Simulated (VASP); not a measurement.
**Energy of PbO along an even scaling of the cell**

System: PbO (4 atoms in the cell).
Method: Kohn-Sham DFT of a periodic cell, PBE, VASP PAW PBE potentials, recommended, no spin polarisation (VASP 6.6.1).

The 7 runs differ only in the geometry, by an even scaling of the cell at fixed fractional positions. The structure derives from an entry of the Crystallography Open Database.

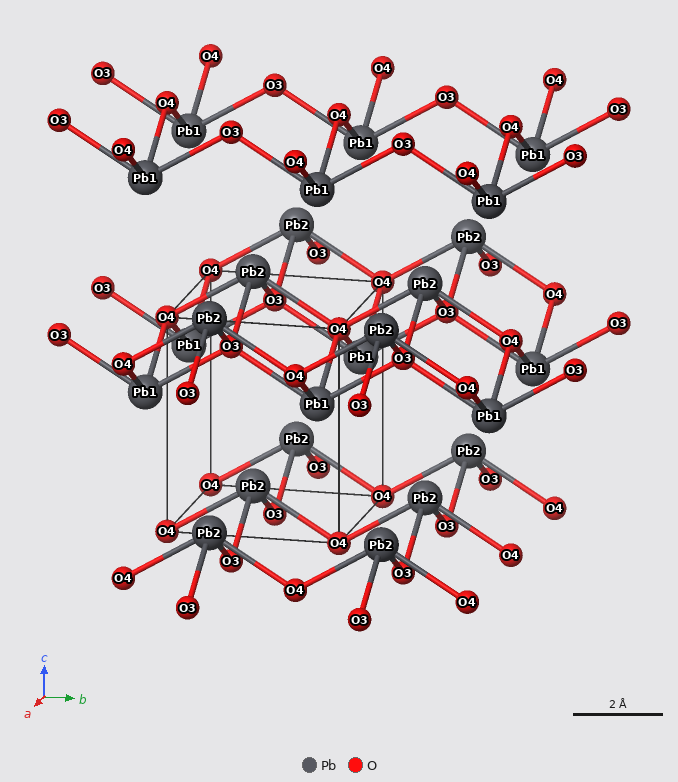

Figure 1. The structure of run 4 (ball-and-stick view of the cell of the calculation, repeated 2 × 2 × 2, seen slightly off an axis; bonded neighbours outside the cell are drawn too; atoms are numbered from 1 in the order of the input).

**INCAR of run 4**
```
PREC     = Accurate       # precision mode
ENCUT    = 520            # plane-wave cutoff, eV
EDIFF    = 1E-7           # SCF threshold, eV
ISMEAR   = -1             # smearing method
SIGMA    = 0.05           # smearing width, eV
LREAL    = False          # projectors in reciprocal space
LASPH    = True           # aspherical terms in the spheres
NELM     = 80             # most SCF steps
ALGO     = Normal         # electronic algorithm
ISIF     = 2              # what is computed and relaxed
LWAVE    = False          # write WAVECAR
LCHARG   = True           # write CHGCAR
GGA      = PE             # functional
LELF     = True           # ELF
LVHAR    = True         
NBANDS   = 28             # bands
```

**KPOINTS of run 4**
```
Automatic mesh
0
Gamma
  7 7 6
```

**POSCAR of run 4**
```
PbO
1.0
    3.9900000000      0.0000000000      0.0000000000
    0.0000000000      3.9900000000      0.0000000000
    0.0000000000      0.0000000000      5.0100000000
Pb O
2 2
Direct
    0.5000000000      0.0000000000      0.7600000000
    0.0000000000      0.5000000000      0.2400000000
    0.5000000000      0.5000000000      0.0000000000
    0.0000000000      0.0000000000      0.0000000000
```

Command:
```bash
cat potpaw_PBE.64/Pb_d/POTCAR potpaw_PBE.64/O/POTCAR > POTCAR
mpirun -np 1 vasp_std > vasp.out
```

Run 3 has the same physical settings and fractional positions; its lattice vectors (Å) are:
```
   3.963221    0.000000    0.000000
   0.000000    3.963221    0.000000
   0.000000    0.000000    4.976375
```

**Results, with one run withheld**

| run | volume per atom (Å³) | free energy per atom, from the lowest run given (meV) | pressure (GPa) | gap on the mesh (eV) |
| --- | --- | --- | --- | --- |
| 1 | 18.744 | 53.69 | 9.28 | 1.31 |
| 2 | 19.142 | 33.13 | 6.98 | 1.35 |
| 3 | 19.541 | ? | ? | ? |
| 4 | 19.940 | 7.76 | 3.05 | 1.42 |
| 5 | 20.339 | 1.91 | 1.38 | 1.45 |
| 6 | 20.738 | 0.00 | −0.12 | 1.47 |
| 7 | 21.136 | 1.65 | −1.47 | 1.49 |

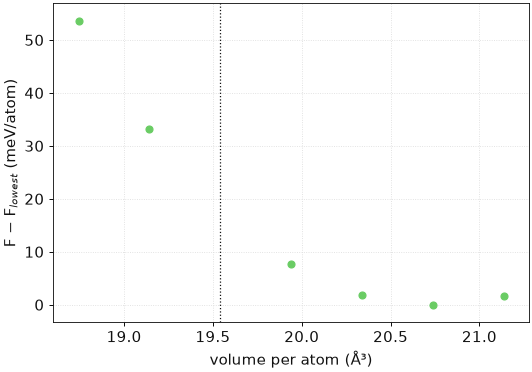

Figure 2. Free energy per atom of the runs given; the dotted line marks run 3.

Fit the runs given and predict run 3.

A cubic polynomial in V^(−2/3) (the Birch–Murnaghan form), fitted to the 6 runs given, misses them by at most 0.01 meV per atom. With x = V^(−2/3) − 0.13583 Å⁻², it reads F = 7.0539 + 4185.5 x + 6.2624e+05 x² + 1.3617e+06 x³ (meV per atom). At run 3 it gives 17.99 meV per atom, and the run itself gives 18.00. The slope of the fit gives a pressure −dF/dV of 5.06 GPa there, and the run prints 4.90 GPa. The two needn't agree exactly: the fit is approximate, and the printed stress carries an error of its own. The fit has its minimum at 20.745 Å³ per atom, where V d²F/dV² gives 73.8 GPa. Cell shape and fractional positions are held, so this is the stiffness under even scaling; the relaxed bulk modulus wasn't computed and can be far lower in a crystal of layers, chains or molecules like this one. The gap on the mesh goes, without turning, from 1.31 eV in run 1 to 1.49 eV in run 7; run 3 has 1.39 eV. These are gaps of this functional on this mesh, which can miss the band edges; they aren't the measured gap.

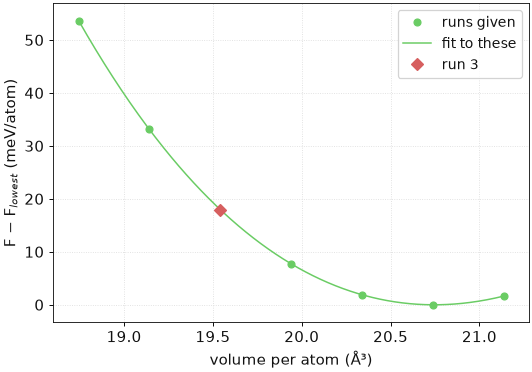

Figure 3. The fit and the withheld run.

**OSZICAR and lines of OUTCAR (run 3)**
```
N       E                     dE             d eps       ncg     rms          rms(c)
DAV:   1     0.470799999067E+03    0.47080E+03   -0.19763E+04  2240   0.171E+03
DAV:   2     0.384036386750E+02   -0.43240E+03   -0.41487E+03  2304   0.455E+02
DAV:   3    -0.230801714072E+02   -0.61484E+02   -0.59803E+02  2816   0.185E+02
DAV:   4    -0.259227630552E+02   -0.28426E+01   -0.28330E+01  2632   0.415E+01
DAV:   5    -0.260020195227E+02   -0.79256E-01   -0.79250E-01  2536   0.759E+00    0.123E+01
DAV:   6    -0.215674866016E+02    0.44345E+01   -0.24206E+01  3288   0.396E+01    0.527E+00
DAV:   7    -0.214238256450E+02    0.14366E+00   -0.28090E+00  2768   0.119E+01    0.247E+00
DAV:   8    -0.214053634812E+02    0.18462E-01   -0.48576E-01  2444   0.462E+00    0.794E-01
DAV:   9    -0.213952172868E+02    0.10146E-01   -0.58845E-02  3632   0.199E+00    0.256E-01
DAV:  10    -0.213965518254E+02   -0.13345E-02   -0.11588E-02  2592   0.756E-01    0.987E-02
DAV:  11    -0.213963232242E+02    0.22860E-03   -0.24015E-03  3592   0.396E-01    0.613E-02
DAV:  12    -0.213962911732E+02    0.32051E-04   -0.28386E-04  3232   0.152E-01    0.277E-02
DAV:  13    -0.213962860945E+02    0.50787E-05   -0.70353E-05  2652   0.561E-02    0.719E-03
DAV:  14    -0.213962847894E+02    0.13052E-05   -0.49745E-06  3312   0.262E-02    0.117E-03
DAV:  15    -0.213962845644E+02    0.22493E-06   -0.47737E-07  2440   0.462E-03    0.409E-04
DAV:  16    -0.213962845698E+02   -0.53578E-08   -0.16640E-08  1252   0.189E-03
   1 F= -.21396285E+02 E0= -.21396285E+02  d E =-.534179E-07
[... from OUTCAR:]
  free energy    TOTEN  =       -21.39628457 eV
  energy without entropy =      -21.39628452  energy(sigma->0) =      -21.39628454
 E-fermi :   6.0302     XC(G=0):  -9.9309     alpha+bet :-11.4202
  free  energy   TOTEN  =       -21.3962845698 eV
  energy  without entropy=      -21.3962845164  energy(sigma->0) =      -21.39628454
```

Notes: Spin–orbit coupling is left out, which matters for Pb.

Wall time of the runs with 4 atoms in the input: PBE single point, 71 s; PBE equation of state (6 runs), 75 to 99 s each. They ran on one MPI rank of Intel Xeon Platinum 8488C (Sapphire Rapids). The times give a sense of scale, and aren't a controlled comparison. The hosts were shared with other jobs.
